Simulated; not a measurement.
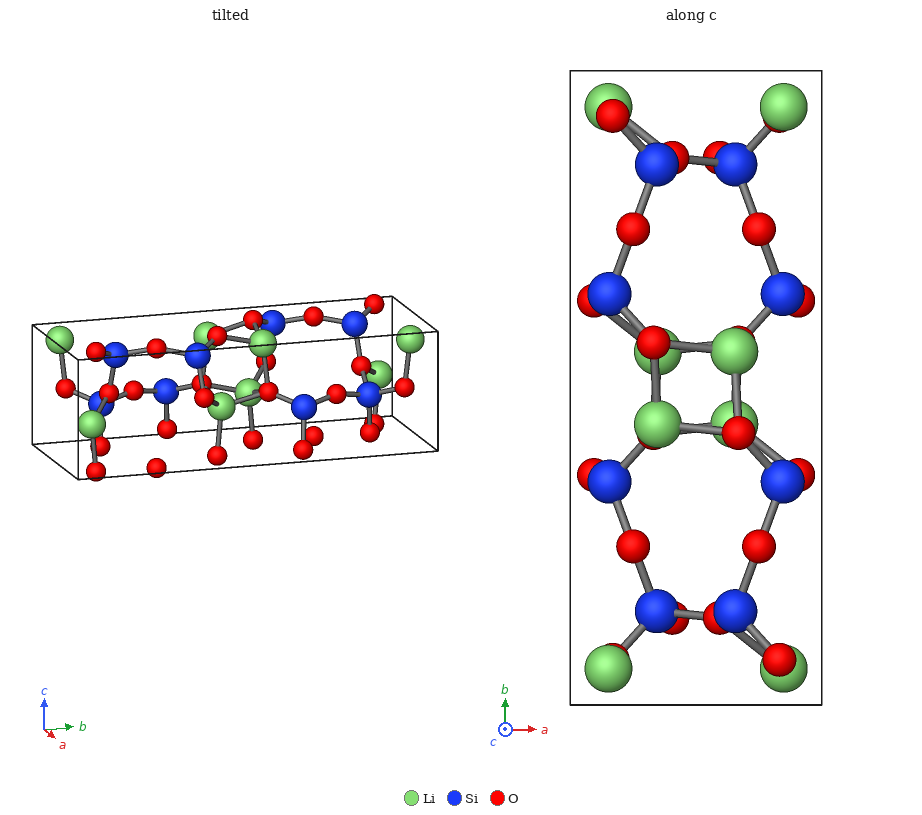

Drawn in the ball-and-stick manner and seen slightly off an axis and along the c axis. The lines enclose the conventional unit cell; boundary atoms appear with their images.

Li2Si2O5, space group Ccc2 (No. 37), a = 5.805 Å, b = 14.632 Å, c = 4.779 Å, α = 90.00°, β = 90.00°, γ = 90.00°. The structure was taken from a structure listed in the Materials Project. Earlier steps of the study may have refined or changed the cell and positions. It went into a calculation with the program.

This one geometry was computed with an electronic-structure code (DFT, plane waves, PAW) at four levels of theory: PBE0, r2SCAN, PBE and HSE06. It was relaxed beforehand with r2SCAN.

Q: Which level gives the highest pressure at this volume, and what does that say about its equilibrium volume?

A: Highest: PBE (4.8 GPa), which points to the largest equilibrium volume. Lowest, with the smallest volume: PBE0 (-0.1 GPa), r2SCAN (0.0 GPa) and HSE06 (0.0 GPa). Levels within 0.5 GPa of each other can't be told apart.

Q: How does the band gap change with the level of theory?

A: PBE: a gap of 5.40 eV, indirect; r2SCAN: a gap of 5.95 eV, indirect; HSE06: a gap of 7.13 eV, indirect; PBE0: a gap of 7.89 eV, indirect.

Q: Collect the results in a table.

A:
| level | cutoff (eV) | k-mesh of the run's cell | gap (eV) | pressure (GPa) |
| --- | --- | --- | --- | --- |
| PBE0 | 420 | 4×4×4 | 7.89 | -0.1 |
| r2SCAN | 500 | 6×6×6 | 5.95 | 0.0 |
| PBE | 420 | 6×6×6 | 5.40 | 4.8 |
| HSE06 | 420 | 4×4×4 | 7.13 | 0.0 |

Gaps are taken on the k-mesh, the band path or extra points of each run.

Wall-clock times with 18 atoms in the input: r2SCAN single point, 12 s; PBE band structure, 15 s; HSE06 single point, 2 min; PBE0 single point, 2.3 min. They ran on one NVIDIA H100 GPU, with 2 threads of AMD EPYC 7R13 (Zen 3). The times give a sense of scale, and aren't a controlled comparison. The hosts were shared with other jobs. The program was a development build.
